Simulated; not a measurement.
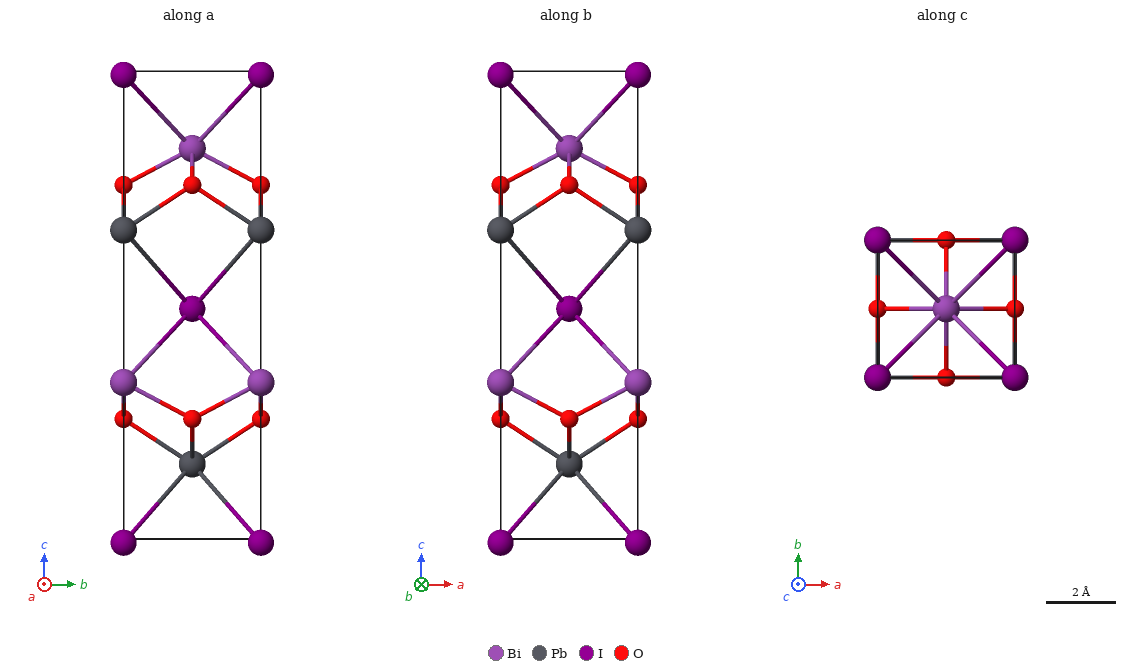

Ball-and-stick representation of a periodic structure, projected along the a axis, along the b axis and along the c axis. The conventional unit cell is drawn as a box.

Cell dimensions are a = 4.017 Å, b = 4.017 Å, c = 13.682 Å, α = 90.00°, β = 90.00°, γ = 90.00°.

The composition is BiPbIO2.

Identify the Bravais lattice.

Answer. Body-centred tetragonal.

Determine the space group.

Answer. I4mm (No. 107), with Bi on 2a, Pb on 2a, I on 2a and O on 4b.

Starting structure: a structure listed in the Materials Project. Earlier steps of the study, as a rule a relaxation of our own, may have changed the cell and positions, so they can lie some per cent off the listed ones. It went into a calculation with the program.

Time and hardware: the LC-wPBE single point behind this needed 2.5 min of wall time on 4 threads of Intel Xeon 6975P-C (Granite Rapids). Shared host; development build.
